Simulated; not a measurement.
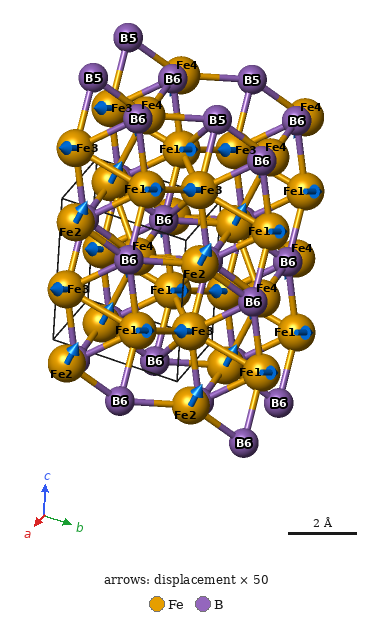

A relaxation of crystalline Fe2B (set up in I4/mcm). The starting structure is drawn; blue arrows show the displacements (the part carried along by the change of the cell is left out), 50 times their true length.

A ball-and-stick model of the cell of the calculation, repeated 2 × 2 × 2 with one cell outlined, seen slightly off an axis.

The run lets cell and atoms move.

Method: Kohn-Sham DFT of a periodic cell, PBEsol, built-in PAW.

Input file:
```yaml
crystal:
  lattice:
    - [-2.5495, 2.5495, 2.12]
    - [2.5495, -2.5495, 2.12]
    - [2.5495, 2.5495, -2.12]
  atoms:
    - { symbol: Fe, position: [0.667, 0.833, 0.5], spin: 3.0 }
    - { symbol: Fe, position: [0.833, 0.333, 0.166], spin: 3.0 }
    - { symbol: Fe, position: [0.333, 0.167, 0.5], spin: 3.0 }
    - { symbol: Fe, position: [0.167, 0.667, 0.834], spin: 3.0 }
    - { symbol: B, position: [0.25, 0.25, 0.0] }
    - { symbol: B, position: [0.75, 0.75, 0.0] }
hamiltonian:
  xc: pbesol
  pseudopotentials: { kind: paw }
magnetization:
  spin_polarized: true
kpoints:
  mp_grid: { grid: [8, 8, 8] }
scf:
  occupations: { method: fermi_dirac, width: 0.05 }
output:
  forces: true
  stress: true
  eigenvalues: true
  write_density: true
  write_potential: true
  elf: true
  volumetric_format: npy
relax:
  f_tol: 0.01
  max_steps: 40
  cell: { stress_tol: 0.05, p_target: 5.0 }
```

Launched with:
```bash
dft run input.yaml --threads 2 --pin off --max-ram 5632MiB --backend cpu --events-out ev --progress --plain --runs-dir out
```

**What did the optimiser do to the structure, and how much energy did it gain?**

The largest moves relative to the cell, 0.016 Å, are those of Fe1, Fe2, Fe3 and Fe4. Fe4 goes along [−1 −1 −2]. B stays in place. The volume changes by −8.2 %, with a = b = c 4.183 → 4.065 Å (−2.8 %). Some distances before and after: Fe1–Fe3 2.408 → 2.310 Å, Fe1–Fe2 2.719 → 2.629 Å, Fe1–Fe2 (another image) 2.686 → 2.618 Å, Fe1–B5 2.175 → 2.118 Å. The space group stays I4/mcm (No. 140). Over 5 accepted moves (7 points after the start) the energy falls by 24.8 meV per atom. With the target pressure of 5 GPa, the enthalpy E + pV changes by −48.4 meV per atom. Largest force component: 0.012 eV/Å at the start, under 0.0001 eV/Å at the end. The pressure goes from −14.32 to 5.00 GPa. The SCF was repeated twice at an unchanged geometry on a basis and grid sized afresh for the cell, which shifted the energy by 0.6 meV per atom at most.

Limits of the set-up: only the magnetic order of this start and cell was tried (total moment 6.1 μB per cell).

Time and hardware: the PBEsol cell relaxation behind this (6 atoms in its input) took 96 s on 2 threads of Arm Neoverse V1, with a peak memory of 0.53 GiB. The host was shared, and the program was a development build.
